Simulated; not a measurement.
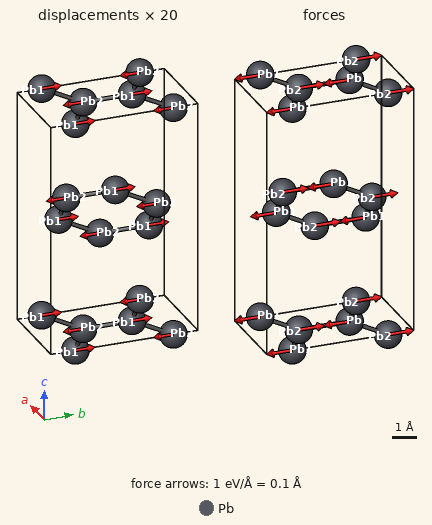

Left: a symmetric starting cell of Pb (made from another compound by putting Pb in place of C), with red arrows for the displacements applied to it (without the part that the change of the cell carries along). Right: the displaced structure with the computed forces. Besides, the cell is strained by +6.6 % along c, −0.2 % along b, −4.6 % along a (volume +1.6 %). Style: ball-and-stick. Shown: the conventional cell (4 times the calculation's cell), from a free direction. Lengths and directions refer to the drawn axes.

Level of theory: DFT PBE, scalar-relativistic, plane waves, PAW. (plane-wave cutoff 420 eV; k-point mesh 14 × 14 × 14; occupations gaussian; smearing width 0.1 eV; no spin polarisation)

How do the forces relate to the distortion?

Atoms are displaced by 0.05 Å relative to the cell: Pb1 0.05 Å along +b. No relaxation follows. The starting cell wasn't computed here and needn't be at equilibrium, so the pressure needn't be due to the change alone. The pressure is 109.9 GPa (not all of it need come from the change, since the unchanged cell can be under pressure at this level too). The principal stresses (compression positive) are 200.7 GPa along a, 129.2 GPa along b, −0.2 GPa along c. The largest forces, 12 eV/Å, act on Pb1 and Pb2; on Pb1 it points along −b. The forces point straight back along the displacements (cosine −1.00). Near-neighbour distances before and after: Pb–Pb 2.202 → 2.079 to 2.291 Å. The space group stays Fmmm (No. 69).

Time and hardware: the PBE single point behind this (2 atoms in its input) took 34 s on one thread (processor not recorded). The program was a development build.
